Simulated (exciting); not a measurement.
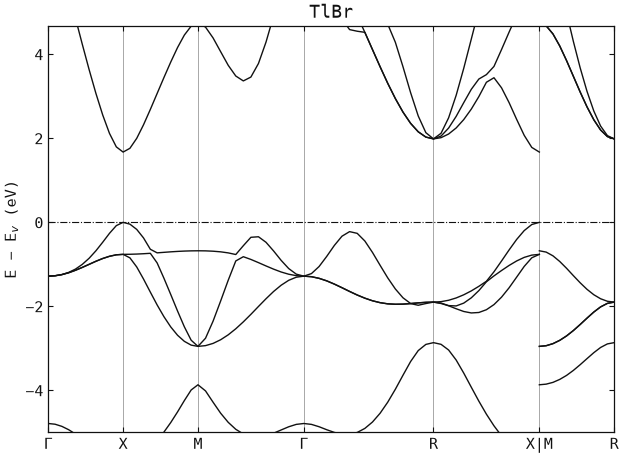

What does this figure show?

Band structure of CsCl-type TlBr, space group Pm-3m (No. 221), 2 atoms in the cell (cubic a = 3.980 Å). Computed with exciting: LDA, all-electron LAPW+lo, shipped species files, valence relativity iora*, no spin polarisation, no spin-orbit coupling, 7×7×7 k mesh, Fermi-Dirac smearing of 0.05 eV. Energies are counted from the top of the valence band.

The bands leave a gap. The gap along this path is 1.67 eV and direct: both edges lie at X. The top valence level at X is a single band, not degenerate (spin aside). The direct gaps are 3.89 eV at R and 1.67 eV at X.

Spin-orbit coupling is left out, which matters for Tl and Br. LDA, GGA and most meta-GGA functionals understate gaps.

Timing: the LDA band structure behind this (2 atoms in its input) took 3.5 min of wall time on one thread of Arm Neoverse V2. Launch command: `OMP_NUM_THREADS=1 exciting_smp`. The host was shared with other jobs, which can slow a run.
